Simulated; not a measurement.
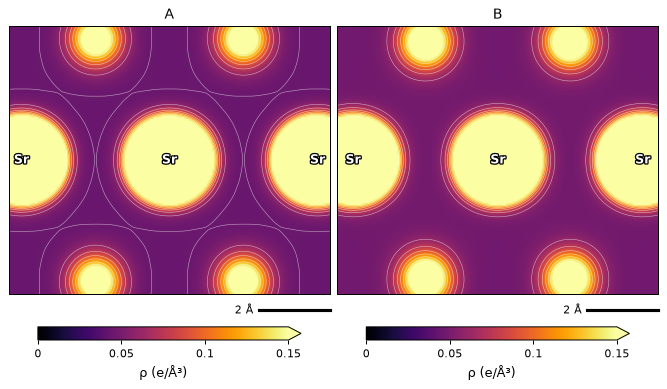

Sr. The valence charge density (pseudo) of two cells that differ in size, on the (010) plane of each (indices in the axes of the calculation cell), at one length scale and on one colour scale; one has 48.7 and the other 52.0 Å³ an atom.

Level of theory: DFT PBE, scalar-relativistic, plane waves, PAW.

In a PAW calculation such maps are meaningful between the atoms, not at the nuclei.

> Which panel shows the smaller cell, and what does the compression change?

Panel B is the smaller cell, by 6 % in volume. From the larger cell to the smaller, Sr–Sr goes from 4.18 to 4.09 Å, and the density at its midpoint from 0.04 to 0.05 e/Å³; the pressure goes from 0.8 to 1.8 GPa.

Of two timed runs behind this (PBE single point; inputs of 2 atoms), the shorter took 11 s of wall time and the longer 13 s, on one thread of Arm Neoverse V1. The hosts were shared with other jobs. The program was a development build.
